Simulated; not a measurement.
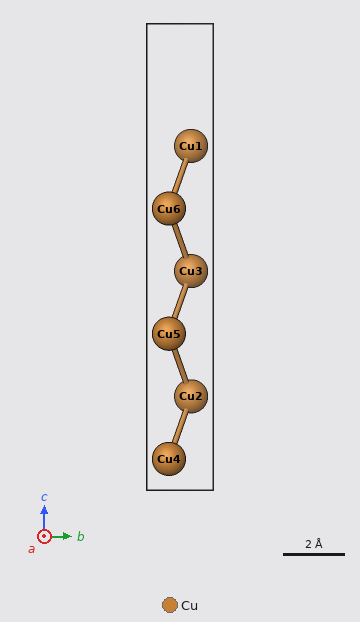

**Figure 1.** The input geometry (ball-and-stick view of the cell of the calculation, set on other vectors, along the a axis; atoms are numbered from 1 in the order of the input). An atom can appear more than once, as a periodic image.

**Run report: Cu, single-point calculation**

- system: Cu (P-3m1, 6 atoms in the cell)
- method: DFT r2SCAN, scalar-relativistic, plane waves, PAW, no spin polarisation

The structure derives from a Materials Project entry. It belongs to a series of runs on one base structure; here: the crystal opened by +3.00 A across the cut. Figures and captions count atoms from 1; the log counts them from 0 in places.

Log:
```
Engine: dft, aarch64-unknown-linux-gnu
Pseudopotentials: kind: paw
Pseudopotential: Cu, paw, valence charge 19, recommended cutoff 500 eV (meta_gga), Cu.paw
Functional definition: r2SCAN
  parameter k0 = 0.174
  parameter k1 = 0.065
  parameter a1 = 4.9479
  exchange = r2scan_x(k0 = k0, k1 = k1, a1 = a1)
  correlation = r2scan_c
Crystal: 6 atoms, lattice volume = 85.344 Å³
Basis set: ecut = 500 eV, 2187 PW (Γ), exchange–correlation on 80×80×480 points (64 copies of the dense FFT grid, shifted against one another)
Bands: 69, of which v1, the nominal top of the filled ones, is band 57 counted from 1 (56 counted from 0)
Symmetry: 12 space group operations
Space group: P-3m1 (ITA 164), of the structure as read, at distance tolerance 4.4e-5 Å
k-points: 347 of 3645
Non-local potential: Cu, projectors of the file, l = 0: 3, l = 1: 2, l = 2: 3, l = 3: 1
PAW form: soft (Blöchl's): semilocal exchange-correlation on the pseudo side does not see the compensation charge
PAW frozen core: Cu, regenerated for the run's functional (the file was generated under x = pbe(κ = 0.804, μ = 0.2195149727645171), c = pbe(β = 0.06672455060314922))
PAW one-centre angular grid: Cu, 590 points (default); XC on 160 Gauss nodes
Initial density: superposition of atomic densities (neutral atoms: chi_scale 0, normalization atom), corrected by the library's trained network
Initial wavefunctions: pseudopotential atomic-orbital guess
Functional: x = r2scan, c = r2scan; τ floored in thin density (d = 2e-4 eV/Å³)
SCF iter   1: F=—  HF=-39786.438368 eV  |F-HF|=—  |Δ(HF+E_count)|=         —  Δρ=3.67e-2  dr2=6.30e-1  dr2_τ=5.36e-3  ethr=1.77e-3  ⟨swp⟩=5.6  Hψ=82945  notcnv=0  defer=339
preconditioner: auto → LDOS  [metal: Δε(μ)=0.008 eV  Ē_g=10.701 eV  σ=0.150 eV  W_gap=0.03  n_scr=14 (ndim 8)  ℏωp=32.7 eV  f_vac=0.172  D(μ)=1.97/eV (n_scr^D=10)  β→1.0]
SCF iter   2: F=—  HF=-39787.400169 eV  |F-HF|=—  |Δ(HF+E_count)|=   9.62e-1  Δρ=9.69e-2  dr2=4.36e0  dr2_τ=2.37e-2  ethr=5.53e-4  ⟨swp⟩=2.7  Hψ=51569  notcnv=0  defer=1811  recentre
SCF iter   3: F=—  HF=-39786.346098 eV  |F-HF|=—  |Δ(HF+E_count)|=    1.05e0  Δρ=1.27e-2  dr2=7.81e-2  dr2_τ=6.67e-4  ethr=5.53e-4  ⟨swp⟩=2.3  Hψ=49553  notcnv=0  defer=1793
SCF iter   4: F=—  HF=-39786.331643 eV  |F-HF|=—  |Δ(HF+E_count)|=   1.45e-2  Δρ=4.02e-3  dr2=1.15e-2  dr2_τ=4.48e-5  ethr=6.85e-5  ⟨swp⟩=2.0  Hψ=35420  notcnv=0  defer=1767
SCF iter   5: F=—  HF=-39786.330105 eV  |F-HF|=—  |Δ(HF+E_count)|=   1.54e-3  Δρ=6.57e-4  dr2=1.72e-3  dr2_τ=3.89e-6  ethr=1.01e-5  ⟨swp⟩=2.4  Hψ=31882  notcnv=0  defer=1767
SCF iter   6: F=—  HF=-39786.330187 eV  |F-HF|=—  |Δ(HF+E_count)|=   8.20e-5  Δρ=5.45e-4  dr2=1.82e-4  dr2_τ=2.67e-6  ethr=1.51e-6  ⟨swp⟩=1.9  Hψ=27373  notcnv=0  defer=1767
SCF iter   7: F=—  HF=-39786.330176 eV  |F-HF|=—  |Δ(HF+E_count)|=   1.13e-5  Δρ=1.11e-4  dr2=7.79e-6  dr2_τ=1.31e-7  ethr=1.60e-7  ⟨swp⟩=2.0  Hψ=32647  notcnv=0  defer=1767
SCF iter   8: F=—  HF=-39786.330187 eV  |F-HF|=—  |Δ(HF+E_count)|=   1.07e-5  Δρ=8.65e-5  dr2=4.27e-6  dr2_τ=4.13e-8  ethr=6.83e-9  ⟨swp⟩=2.0  Hψ=34400  notcnv=0  defer=1767
SCF iter   9: F=—  HF=-39786.330188 eV  |F-HF|=—  |Δ(HF+E_count)|=   1.30e-6  Δρ=1.95e-5  dr2=1.24e-6  dr2_τ=5.36e-9  ethr=3.74e-9  ⟨swp⟩=2.0  Hψ=33729  notcnv=0  defer=1767
SCF iter  10: F=-39786.330188 eV  HF=-39786.330188 eV  |F-HF|=7.36e-9  |Δ(HF+E_count)|=   8.52e-8  Δρ=5.42e-6  dr2=3.19e-8  dr2_τ=5.09e-10  ethr=8.77e-11  ⟨swp⟩=14.1  Hψ=192640  notcnv=0
SCF 1 converged in 10 iterations: F = -39786.330188 eV  dr2 = 3.19e-8
  greatest PAW one-centre occupation: 1.000 electrons in one spin orbital (limit 2), on the Cu atom at site 3 (counted from 0), in its partial waves of l = 0
```

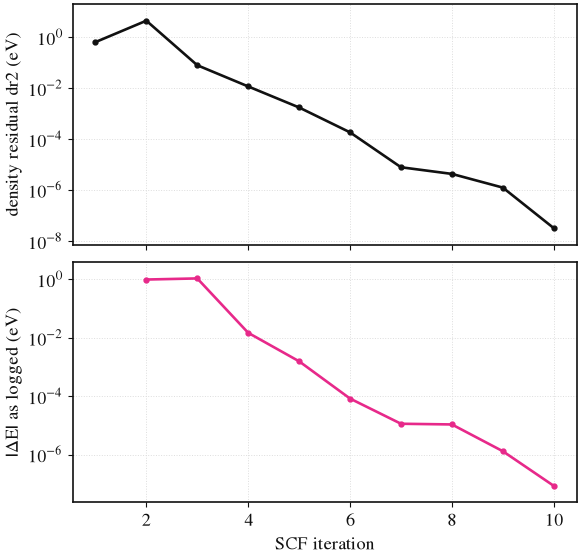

**Figure 2.** Convergence of the self-consistent field: density residual dr2 and size of the energy change against the SCF iteration. The residual comes down, with one marked jump up, by a factor of about 7, at step 2.

```
SCF converged after 10 iterations
Free energy (F): -39786.330188 eV
Harris-Foulkes:  -39786.330188 eV  (|F-HF|=7.36e-9)
Internal energy: -39786.307191 eV  (E = F + TS)
E sigma→0 (E₀):  -39786.318690 eV
Entropy (-TS):   -0.022997 eV (-3.833 meV/atom)
Fermi energy:    13.000212 eV
--- Per-component energies (eV) ---
  E_band       = -2721.783846
  E_kinetic    = 1798.521918
  E_local      = -46625.881614  (includes V_loc(G=0)·N_el)
  E_nonlocal   = 2377.533713
  E_hartree    = 21687.863830
  E_xc         = -500.641438
  E_vxc        = -745.066247  (∫ρ·V_xc dr)
  E_paw        = -10073.925288  (= ΣΔE_a)
  E_vpaw       = -2956.411568  (= ΣTr[D̂ρ^β])
  E_aug_tail   = 0.000888  (compensation charges beyond the density's cutoff)
  E_vtau       = 53.815317  (kinetic-family band-sum trace: ∫τ·v_τ [+ j·A + Jᵃ·Aᵃ] dr)
  E_ewald      = -8447.972553
  E_core_change = -1.806648  (= ΣΔE_core)
  E_smearing   = -0.022997  (= −TS)
  E_closure    = 0.000000  (closes the sum)
  Σ components = -39786.330188   (vs F -39786.330188, Δ=0.00e0)
--- Forces (eV/Å), atoms counted from 1 ---
  atom   1  Cu    -0.00000000     0.00000000    -0.02855351
  atom   2  Cu    -0.00000000     0.00000000    -0.07192601
  atom   3  Cu    -0.00000000     0.00000000     0.03922852
  atom   4  Cu     0.00000000    -0.00000000     0.02855351
  atom   5  Cu     0.00000000    -0.00000000    -0.03922852
  atom   6  Cu     0.00000000    -0.00000000     0.07192601
  max |Σ_I F_I| component: 1.39e-17 eV/Å
--- Stress (GPa, compression-positive) ---
       -2.919084       0.000000      -0.000000
        0.000000      -2.919084       0.000000
       -0.000000       0.000000      -0.848727
  P = ⅓ Tr σ = -2.2290 GPa (-22.290 kbar)
--- Band table (eV; the first three rows and the last of 347) ---
  k-point 0: bands = ["-103.5373", "-103.5294", "-103.5044", "-103.5042", "-103.2279", "-103.2279", "-59.3978", "-59.3572", "-59.3160", "-59.3115", "-59.3115", "-59.3025", "-59.3025", "-59.2945", "-59.2796", "-59.2796", "-59.2793", "-59.2793", "-59.0284", "-59.0284", "-59.0284", "-59.0284", "-59.0040", "-59.0039", "3.2379", "3.9382", "4.9862", "6.2441", "7.1932", "7.5346", "9.6173", "9.6261", "9.7722", "9.7722", "9.7788", "9.7788", "9.7927", "9.8643", "9.8643", "9.9140", "9.9588", "9.9588", "10.1541", "10.1541", "10.1550", "10.1550", "10.3881", "10.4661", "10.4661", "10.6952", "10.6952", "10.9155", "10.9155", "11.0758", "11.0758", "11.2244", "11.2244", "11.2249", "11.2249", "12.2121", "12.4439", "18.5768", "18.6065", "23.4359", "24.2846", "30.5683", "30.5961", "35.4266", "35.6671"]
  k-point 1: bands = ["-103.5373", "-103.5294", "-103.5044", "-103.5042", "-103.2279", "-103.2279", "-59.3978", "-59.3572", "-59.3160", "-59.3115", "-59.3115", "-59.3025", "-59.3025", "-59.2945", "-59.2796", "-59.2796", "-59.2793", "-59.2793", "-59.0284", "-59.0284", "-59.0284", "-59.0284", "-59.0040", "-59.0039", "3.2383", "3.9364", "4.9911", "6.2347", "7.2026", "7.5314", "9.6157", "9.6266", "9.7722", "9.7722", "9.7788", "9.7788", "9.7927", "9.8643", "9.8643", "9.9047", "9.9588", "9.9588", "10.1541", "10.1541", "10.1550", "10.1550", "10.4293", "10.4661", "10.4661", "10.6952", "10.6952", "10.9155", "10.9155", "11.0758", "11.0758", "11.2244", "11.2244", "11.2249", "11.2249", "11.9660", "12.6862", "17.9516", "19.4075", "22.6095", "25.1724", "29.1783", "32.0124", "35.4257", "35.6575"]
  k-point 2: bands = ["-103.5373", "-103.5294", "-103.5044", "-103.5042", "-103.2279", "-103.2279", "-59.3978", "-59.3572", "-59.3160", "-59.3115", "-59.3115", "-59.3025", "-59.3025", "-59.2945", "-59.2796", "-59.2796", "-59.2793", "-59.2793", "-59.0284", "-59.0284", "-59.0284", "-59.0284", "-59.0040", "-59.0039", "3.2389", "3.9334", "4.9990", "6.2197", "7.2177", "7.5259", "9.6132", "9.6271", "9.7722", "9.7722", "9.7788", "9.7788", "9.7928", "9.8643", "9.8643", "9.8917", "9.9588", "9.9588", "10.1541", "10.1541", "10.1550", "10.1550", "10.4661", "10.4661", "10.5009", "10.6952", "10.6952", "10.9155", "10.9155", "11.0758", "11.0758", "11.2244", "11.2244", "11.2249", "11.2249", "11.7439", "12.8973", "17.5865", "20.2870", "21.5898", "26.4035", "27.8345", "33.4285", "34.9501", "35.4316"]
  k-point 346: bands = ["-103.5208", "-103.5208", "-103.4928", "-103.4928", "-103.2159", "-103.2159", "-59.3852", "-59.3852", "-59.3833", "-59.3671", "-59.3574", "-59.3574", "-59.3443", "-59.3426", "-59.3234", "-59.3234", "-59.3093", "-59.3093", "-59.0946", "-59.0946", "-59.0937", "-59.0937", "-58.9932", "-58.9932", "8.5781", "8.6901", "8.6901", "8.7630", "8.8080", "8.8080", "8.9078", "8.9612", "8.9853", "9.1236", "9.1236", "9.5198", "9.5198", "9.6478", "9.6478", "10.0275", "10.0318", "10.0836", "10.0836", "10.2861", "10.3293", "10.5284", "10.8397", "11.0582", "11.0837", "11.0837", "11.1634", "11.1634", "11.2063", "11.2063", "16.3808", "16.7503", "16.7503", "17.0367", "17.0367", "17.1166", "17.7544", "17.7544", "18.2147", "19.5005", "20.6258", "20.6258", "21.1317", "21.8021", "21.8021"]
```

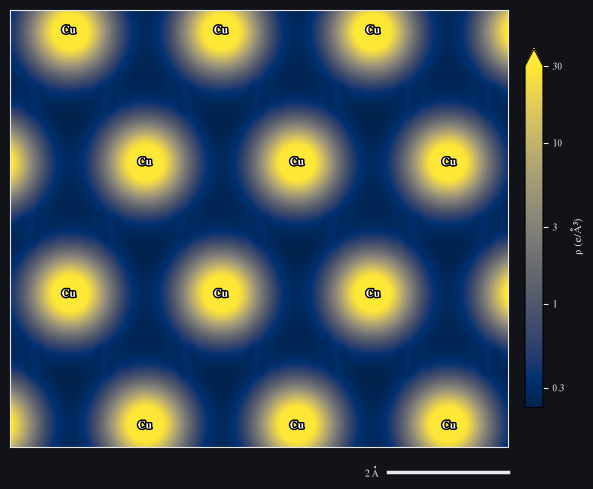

**Figure 3.** Valence charge density (pseudo) on the (001) plane of the conventional cell. Cu–Cu (2.53 Å): ρ at the midpoint is about 0.31 e/Å³, with its minimum of 0.27 e/Å³ about 1.1 Å from Cu. Away from the nuclei the density in this plane falls to 0.23 e/Å³ at its lowest. In a PAW calculation such maps are meaningful between the atoms, not at the nuclei.

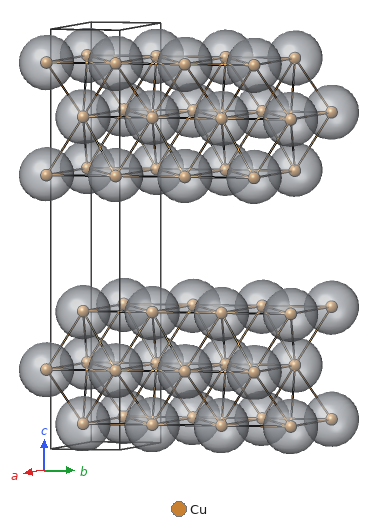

**Figure 4.** Isosurface of the valence charge density (pseudo) at 0.4 e/Å³ (grey), seen at an oblique angle. Sticks mark near contacts. The outline is the cell set on symmetry axes. At this value the density breaks into separate islands; it holds about 90 % of the electrons treated as valence (semicore included). It is pinched off along the Cu–Cu (2.53 Å) contacts. On the grid the lowest density along these lines, outside the cores, is 0.27 e/Å³ (Cu–Cu, 2.53 Å).

This output came from the following input.

Input:
```yaml
crystal:
  lattice:
    - [-1.2652513599, -2.1914796396, 0.0]
    - [1.2652513599, -2.1914796396, 0.0]
    - [0.0, 0.0, 15.3895666835]
  atoms:
    - { symbol: Cu, position: [0.6666666667, 0.6666666667, 0.7379875938] }
    - { symbol: Cu, position: [0.6666666667, 0.6666666667, 0.2012791021] }
    - { symbol: Cu, position: [0.6666666667, 0.6666666667, 0.4696333479] }
    - { symbol: Cu, position: [0.3333333333, 0.3333333333, 0.0671019792] }
    - { symbol: Cu, position: [0.3333333333, 0.3333333333, 0.335456225] }
    - { symbol: Cu, position: [0.3333333333, 0.3333333333, 0.6038104709] }
basis:
  ecutwfc: 500
kpoints:
  mp_grid: { grid: [27, 27, 5] }
hamiltonian:
  xc: r2scan
scf:
  occupations: { method: gaussian, width: 0.15 }
output:
  forces: true
  stress: true
  eigenvalues: true
  write_density: true
  write_potential: true
  elf: true
  volumetric_format: npy
```

Run as:
```bash
dft run input.yaml --threads 2 --pin off --max-ram 5120MiB --backend cpu --events-out ev --progress --plain --runs-dir out
```

Results in brief:

| quantity | value |
| --- | --- |
| outcome | converged |
| space group (tolerance 0.01 Å) | P-3m1 (164) |
| electrons treated | 114 |
| free energy | −39786.3302 eV |
| Fermi energy | 13.000 eV |
| gap on the k-point mesh | none (metallic) |
| pressure | −2.23 GPa |
| largest force (length of the vector) | 0.072 eV/Å |
| hardware | 2 threads of Arm Neoverse V1, 24 GiB of memory available, shared host |
| wall time | 2.8 min (CPU time 5.5 min) |
| peak memory | 1.8 GiB |
